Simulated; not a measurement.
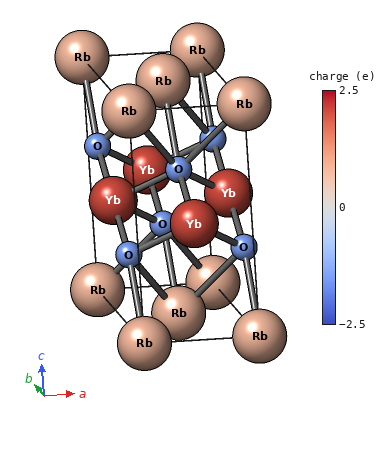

A ball-and-stick rendering, viewed slightly off an axis. The outline marks the cell (the run's own, in a reduced setting). The atoms of this RbYbO₂ cell are coloured by their Bader charge.

The calculation used an electronic-structure code, DFT, PAW plane waves, PBE+U, with plane waves up to 420 eV, k-points about 0.37 Å⁻¹ apart, Fermi-Dirac smearing of 0.1 eV, U = 6.91 eV and J = 0.71 eV on Yb f, collinear spins. The state is antiferromagnetic.

Question: What do the colours say about charge transfer?

Answer: Most positive: Yb; most negative: O. Charges: about Rb +0.8 e; Yb +2.0 e; O -1.4 e.

Shown is a structure as deposited in the Crystallography Open Database, scaled to 99.7 % of the listed volume, as it stood before any relaxation. The program was used for an electronic-structure calculation on it.

At this level of theory the cell isn't at rest (compressed, at 6 GPa and force components up to 0.7 eV/Å), so its distances can differ from those at equilibrium, the more so the softer the solid, and its magnetic state may change on relaxation.

The run behind this (8 atoms in its input) took 6.7 min of wall time on one thread (processor not recorded). The program was a development build.
